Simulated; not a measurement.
**GaN: single-point calculation (part 2 of 2)**

The same run, continued: GaN (slab, 20 atoms in the cell); DFT PBE, scalar-relativistic, plane waves, PAW, no spin polarisation; cutoff 420 eV, 7×6×1 k-mesh, Gaussian smearing of 0.1 eV. The structure derives from an entry of the Crystallography Open Database. It belongs to a series of runs on one base structure; here: the substrate alone at its places in the stack.

Geometry of the input (Å; fractional positions):
```
5.2430  0.0000  0.0000
0.0000  5.5745  0.0000
0.0000  0.0000  28.7201
Ga 1.0081  0.8805  0.2706
Ga 0.5081  0.1455  0.2705
N  0.3566  0.8441  0.2626
N  0.8566  0.1818  0.2627
Ga 0.9826  0.3484  0.3174
Ga 0.4826  0.6777  0.3174
N  0.3588  0.3475  0.3186
N  0.8588  0.6786  0.3186
Ga 0.9844  0.8471  0.3756
Ga 0.4844  0.1794  0.3756
N  0.3609  0.8460  0.3749
N  0.8609  0.1804  0.3750
Ga 0.9837  0.3448  0.4317
Ga 0.4837  0.6822  0.4317
N  0.3569  0.3538  0.4308
N  0.8569  0.6732  0.4308
Ga 0.9862  0.8477  0.4846
Ga 0.4861  0.1798  0.4846
N  0.3499  0.8611  0.4839
N  0.8499  0.1665  0.4840
```

Output, continued:
```
  k-point 0: bands = ["-17.0300", "-16.7016", "-16.4891", "-16.3632", "-16.2967", "-16.2075", "-16.1977", "-16.1175", "-16.0345", "-16.0143", "-15.1143", "-15.0989", "-15.0654", "-15.0649", "-15.0615", "-14.9943", "-14.9895", "-14.9733", "-14.9662", "-14.9584", "-14.9383", "-14.9306", "-14.9223", "-14.9098", "-14.8980", "-14.8679", "-14.8510", "-14.8388", "-14.8185", "-14.8043", "-14.7851", "-14.7793", "-14.7467", "-14.7452", "-14.7201", "-14.7092", "-14.7028", "-14.6923", "-14.6496", "-14.6390", "-14.6209", "-14.6084", "-14.5990", "-14.5627", "-14.5508", "-14.5169", "-14.5100", "-14.4993", "-14.4893", "-14.4840", "-14.4746", "-14.3266", "-13.4228", "-13.2381", "-13.1717", "-12.9026", "-12.8649", "-12.7888", "-12.6519", "-12.3708", "-8.0789", "-7.4265", "-7.3832", "-6.7171", "-6.5797", "-6.4683", "-6.3921", "-6.0710", "-5.8578", "-5.2470", "-5.0099", "-4.7828", "-4.6433", "-4.4599", "-4.2169", "-3.9678", "-3.8045", "-3.7898", "-3.4711", "-3.1823", "-3.1338", "-2.9590", "-2.4767", "-2.2039", "-2.1675", "-2.0691", "-1.6295", "-1.5902", "-1.3910", "-1.2535", "-0.2010", "1.1345", "1.1653", "2.1431", "2.8702", "3.5538", "3.7110", "4.1285", "4.1439", "4.2212", "4.4365", "4.5191", "4.9387", "5.0524", "5.0533", "5.4264", "5.6701", "5.8675", "6.0617", "6.2226"]
  k-point 1: bands = ["-16.9795", "-16.6811", "-16.4950", "-16.3785", "-16.3002", "-16.2303", "-16.1814", "-16.1158", "-16.0362", "-16.0126", "-15.1144", "-15.0964", "-15.0673", "-15.0620", "-15.0527", "-14.9894", "-14.9865", "-14.9704", "-14.9666", "-14.9589", "-14.9381", "-14.9316", "-14.9199", "-14.9093", "-14.8938", "-14.8704", "-14.8388", "-14.8340", "-14.8137", "-14.8061", "-14.7858", "-14.7808", "-14.7472", "-14.7336", "-14.7241", "-14.7133", "-14.6968", "-14.6844", "-14.6493", "-14.6324", "-14.6161", "-14.6117", "-14.6017", "-14.5620", "-14.5451", "-14.5178", "-14.5113", "-14.5019", "-14.4901", "-14.4837", "-14.4716", "-14.2997", "-13.5753", "-13.3865", "-13.1693", "-13.1308", "-12.7769", "-12.6803", "-12.5631", "-12.3963", "-7.9921", "-7.3555", "-7.2805", "-6.9214", "-6.7673", "-6.3370", "-6.2799", "-5.8768", "-5.5487", "-5.4377", "-5.1399", "-5.0816", "-4.6567", "-4.5937", "-4.0731", "-3.8591", "-3.7466", "-3.4363", "-3.3989", "-3.2180", "-3.1202", "-2.8998", "-2.6004", "-2.5328", "-2.0731", "-1.9657", "-1.9151", "-1.5772", "-1.4163", "-1.3092", "0.2170", "1.1726", "1.3018", "2.2033", "2.8844", "3.6601", "3.8584", "4.1720", "4.2108", "4.3373", "4.4260", "4.5565", "4.8749", "4.9736", "5.0967", "5.2089", "5.2597", "5.7106", "5.7421", "6.1458"]
  k-point 2: bands = ["-16.8526", "-16.6333", "-16.5236", "-16.4289", "-16.3034", "-16.2525", "-16.1695", "-16.1129", "-16.0390", "-16.0099", "-15.1148", "-15.0919", "-15.0642", "-15.0578", "-15.0420", "-14.9847", "-14.9764", "-14.9682", "-14.9639", "-14.9566", "-14.9406", "-14.9327", "-14.9167", "-14.9070", "-14.8853", "-14.8714", "-14.8370", "-14.8164", "-14.8077", "-14.7929", "-14.7845", "-14.7807", "-14.7534", "-14.7326", "-14.7157", "-14.7047", "-14.6670", "-14.6607", "-14.6338", "-14.6282", "-14.6215", "-14.6077", "-14.6031", "-14.5607", "-14.5345", "-14.5201", "-14.5130", "-14.5000", "-14.4975", "-14.4883", "-14.4606", "-14.1850", "-14.0597", "-13.5652", "-13.3208", "-13.0057", "-12.7179", "-12.6781", "-12.5331", "-12.4410", "-7.7432", "-7.2699", "-7.1704", "-7.1029", "-7.0001", "-6.0693", "-5.9687", "-5.7994", "-5.5884", "-5.4798", "-5.2470", "-5.0193", "-4.7241", "-4.4525", "-4.2805", "-4.0169", "-3.6201", "-3.5398", "-3.2619", "-3.1732", "-2.8756", "-2.8096", "-2.7368", "-2.4211", "-2.3586", "-1.9635", "-1.8538", "-1.6127", "-1.4876", "-1.4139", "0.7354", "1.1692", "1.6826", "2.2608", "3.0156", "3.8083", "4.0566", "4.1371", "4.3157", "4.3792", "4.5840", "4.7271", "4.7653", "4.7833", "4.8858", "5.1100", "5.1541", "5.4718", "5.6369", "5.8518"]
  k-point 21: bands = ["-16.6685", "-16.5585", "-16.4830", "-16.4094", "-16.2361", "-16.2074", "-16.1724", "-16.1510", "-15.9869", "-15.9832", "-15.1339", "-15.1327", "-15.0568", "-15.0492", "-15.0476", "-15.0411", "-14.9727", "-14.9705", "-14.9597", "-14.9537", "-14.9191", "-14.9099", "-14.8904", "-14.8796", "-14.8631", "-14.8588", "-14.8265", "-14.8147", "-14.7968", "-14.7935", "-14.7841", "-14.7748", "-14.7650", "-14.7472", "-14.7215", "-14.7108", "-14.6788", "-14.6679", "-14.6641", "-14.6567", "-14.6087", "-14.6048", "-14.5640", "-14.5455", "-14.5302", "-14.5219", "-14.5085", "-14.5041", "-14.4942", "-14.4909", "-14.4411", "-14.1660", "-13.9753", "-13.6633", "-13.2952", "-13.1247", "-13.0656", "-12.9534", "-12.8820", "-12.8237", "-7.5615", "-7.3405", "-7.3012", "-7.1788", "-6.9426", "-6.6891", "-6.0554", "-5.8021", "-5.5823", "-4.7900", "-4.6726", "-4.4314", "-4.3071", "-4.0030", "-3.6746", "-3.5922", "-3.2833", "-3.2193", "-3.1506", "-3.0434", "-2.9589", "-2.8972", "-2.6613", "-2.6234", "-2.4880", "-2.3947", "-1.9250", "-1.8409", "-1.5762", "-1.4522", "0.9140", "0.9626", "2.1108", "2.1606", "3.3632", "3.5717", "3.8175", "3.8714", "3.9934", "4.2176", "4.5103", "4.7179", "4.8041", "4.9468", "5.1077", "5.3833", "5.4941", "5.5343", "6.0333", "6.0865"]
```

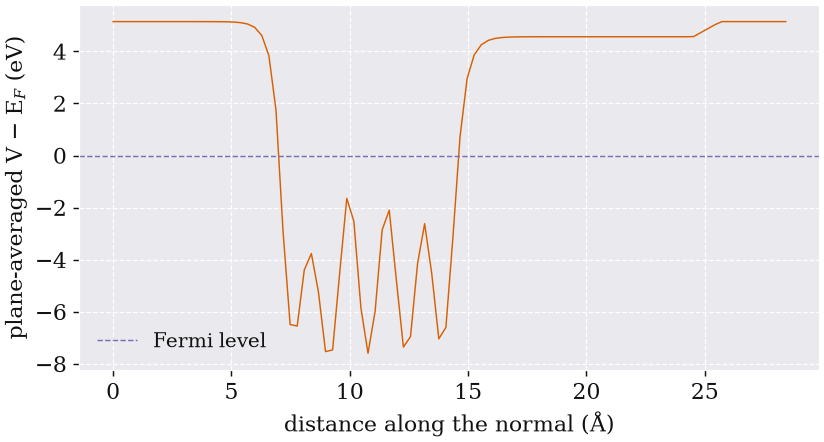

Fig. 1: Plane average of the electrostatic potential energy of an electron across the cell, from the Fermi level. The vacuum level lies 4.56 eV above the Fermi level on the upper side and 5.14 eV on the lower.

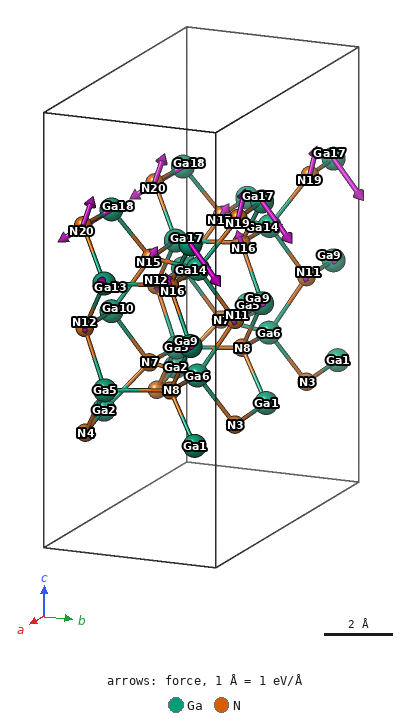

Fig. 2: Forces on the atoms as pink arrows (ball-and-stick view of the 2 × 1 repeat of the cell, with the vacuum cut short, seen slightly off an axis; atoms are numbered from 1 in the order of the input); the smallest are left out. The largest act on Ga18 (1.88 eV/Å); Ga17 (1.87 eV/Å); N19, N20 (1.00 eV/Å). The geometry is not a stationary point of this energy.

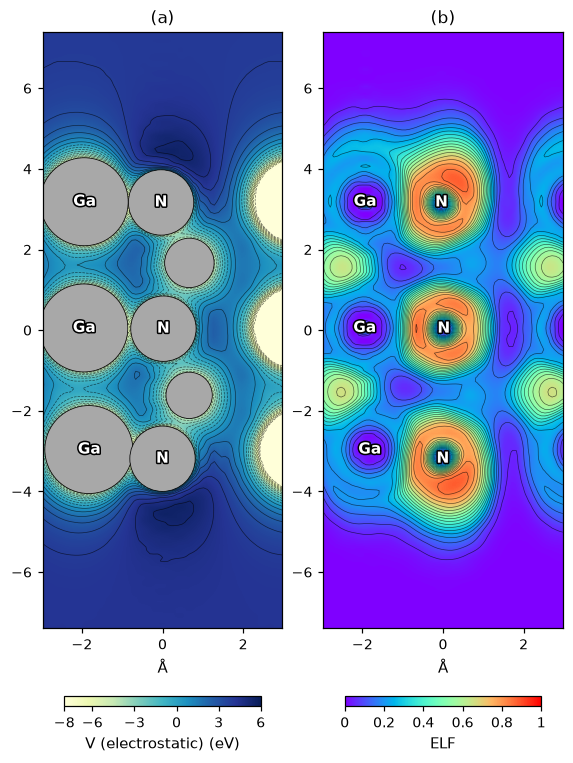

Fig. 3: (a) electrostatic potential (local pseudopotential plus Hartree) felt by an electron; (b) ELF on the (010) plane of the calculation cell, a cut from vacuum to vacuum. Grey discs, where drawn, cover atomic cores. Atoms in the plane: Ga and N. Ga–N (1.85 Å): the ELF is about 0.50 at the midpoint. Ga–N (1.91 Å): the ELF is about 0.50 at the midpoint. Ga–N (1.97 Å): the ELF is about 0.45 at the midpoint. The plotted fields are those of the smooth pseudo-waves, so they aren't physical inside the PAW spheres.

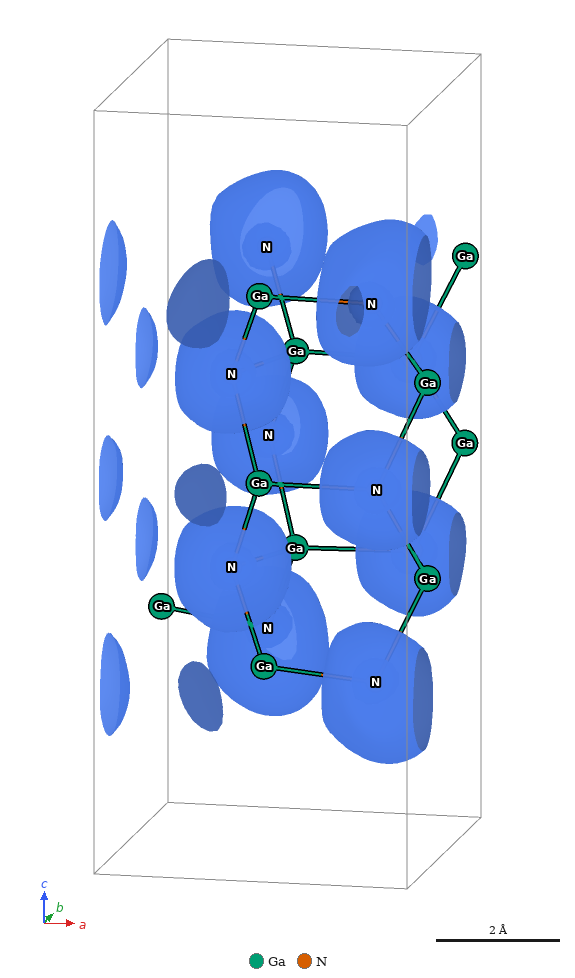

Fig. 4: Isosurface of the electron localisation function at 0.6 (blue), seen slightly off an axis. Core shells and regions of very low density are left out. Sticks mark near contacts. Values along some short contacts: Ga–N (1.85 Å): the ELF is about 0.50 at the midpoint. Ga–N (1.91 Å): the ELF is about 0.50 at the midpoint.

Time and hardware: a run of the PBE single point behind this (20 atoms in its input) needed 45 s on 8 threads of Intel Xeon at 2.7 GHz, with a peak memory of 4 GiB. Launch command: `dft run input.yaml --threads 8 --pin off --max-ram 20480MiB --backend cpu --events-out ev --progress --plain --runs-dir out`. The host was shared, so the time is rough. The program was a development build.
